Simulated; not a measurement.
The structure in question:

```
Ge S
1.0
     3.48735    0.00000    0.00000
     0.00000    3.48735    0.00000
     0.00000    0.00000   11.38043
Ge S
2 4
Direct
  0.50000 0.50000 0.50000
  0.00000 0.00000 0.00000
  0.50000 0.00000 0.87551
  0.50000 0.00000 0.37551
  0.00000 0.50000 0.62449
  0.00000 0.50000 0.12449
```

> Give a crystallographic description of this input.

Chemical formula GeS$_{2}$. The atoms follow space group P4_2/nmc (No. 137); the Bravais lattice is primitive tetragonal. The cell comprises 2 formula units: 2 Ge, 4 S. The coordination shell of Ge holds four S in a distorted tetrahedral arrangement at 2.25 Å. S bonds to two Ge in a bent arrangement at 2.25 Å. The contacts within bonding distance build GeS2 layers parallel to (001).

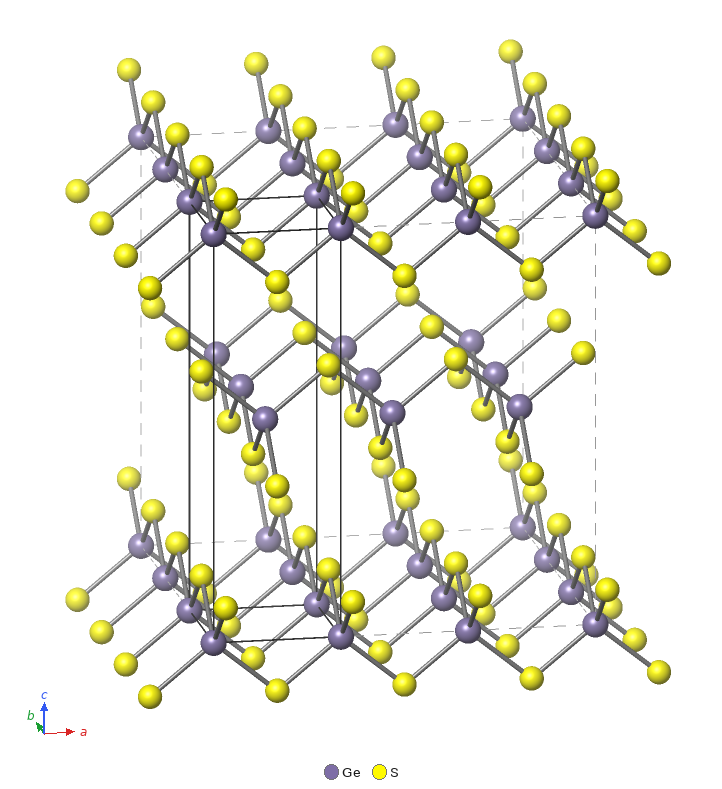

Ball-and-stick drawing of the structure, looking slightly off an axis. Solid lines give the conventional unit cell, repeated here 3×3×1 times. A few atoms beyond the faces are included. Colours: germanium purple, sulfur yellow.

The structure was taken from a structure listed in the Materials Project. The atoms were relaxed in a fixed cell with the program, DFT PBEsol+D3(BJ), scalar-relativistic, plane waves, PAW.

Run time: the PBEsol+D3(BJ) relaxation behind this (6 atoms in its input) took 32 s (wall time) on one thread of Arm Neoverse V1, with a peak memory of 0.46 GiB. The command was `dft run input.yaml --threads 1 --pin off --max-ram 2560MiB --backend cpu --events-out ev --progress --plain --runs-dir out`. The host was shared, so the time is rough. The program was a development build.
